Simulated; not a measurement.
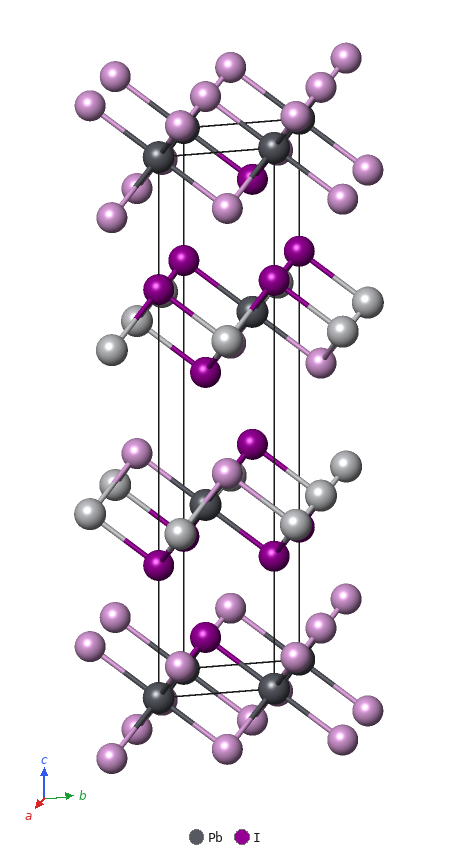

The figure gives a ball-and-stick picture of the atoms, viewed slightly off an axis. The parallelepiped is the conventional unit cell. Atoms just outside the outline that bond to atoms inside are added, in fainter colours.

The composition is PbI₂.

**Give the prototype.**

Cadmium chloride (CdCl₂) type.

**What are the neighbours of I?**

Each I has three Pb in a trigonal pyramidal arrangement.

**What is Pb bonded to?**

Six I in an octahedral arrangement.

**Describe the bonded network.**

The bonds build PbI2 layers parallel to (001).

The structure was taken from a structure as deposited in the Crystallography Open Database. Earlier steps of the study may have refined or changed the cell and positions. It was run through an electronic-structure code as a DFT input.

Run time: the r2SCAN single point behind this (3 atoms in its input) needed 30 s of wall time on one thread (processor not recorded). The program was a development build.
